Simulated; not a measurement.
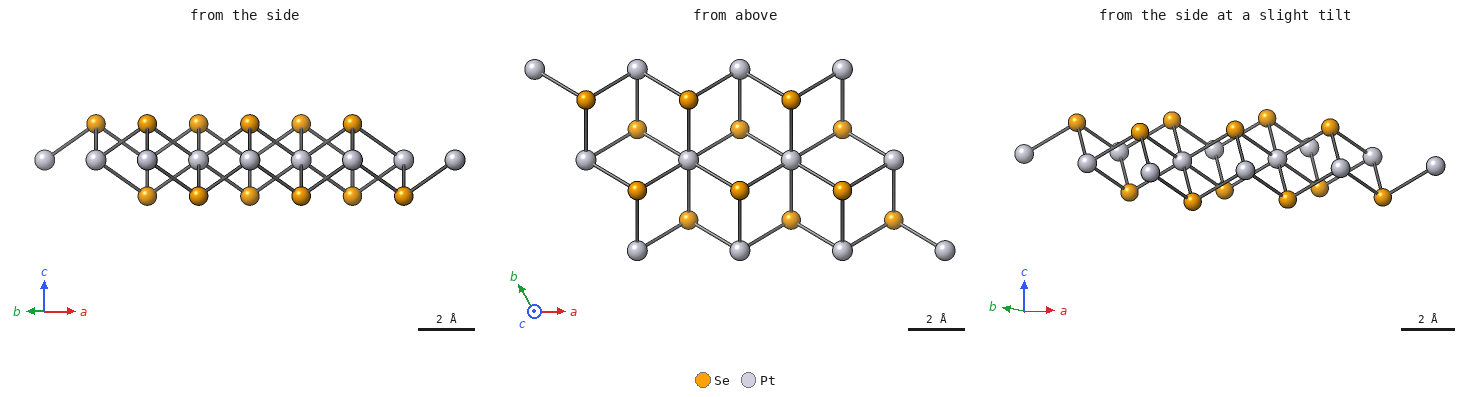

A ball-and-stick picture of a periodic sheet, seen from the side, from above and from the side at a slight tilt. The surface normal points up in side views; the vacuum is left out. 3×2 cells are drawn in the plane, with atoms at the edges repeated.

The cell holds 1 Pt, 2 Se.

> What do the upper and lower surfaces expose?

The top face ends in Se, the bottom face in Se. The two faces are alike.

> Give the thickness from the bottom atom to the top atom.

About 2.6 Å from the lowest to the highest atom.

> Give the sequence of planes from the top.

Three planes: Se / Pt / Se.

> How do the atoms link up?

Se is linked to three Pt in a trigonal pyramidal arrangement at about 2.5 Å. Pt is linked to six Se in a distorted octahedral arrangement at about 2.5 Å. The contacts within bonding distance build PtSe2 layers parallel to the surface.

The initial geometry was a structure based on an entry of the Crystallography Open Database, from which a slab or single sheet was cut. The cell was then strained or its atoms displaced on purpose. The atoms were relaxed in a fixed cell with DFT PBE+D3(BJ), scalar-relativistic, plane waves, PAW.

The PBE+D3(BJ) relaxation behind this (3 atoms in its input) needed 64 s of wall time on 2 threads of Arm Neoverse V2, with a peak memory of 0.79 GiB. Launch command: `dft run input.yaml --threads 2 --pin off --max-ram 5120MiB --backend cpu --events-out ev --progress --plain --runs-dir out`. The host was shared, and the program was a development build.
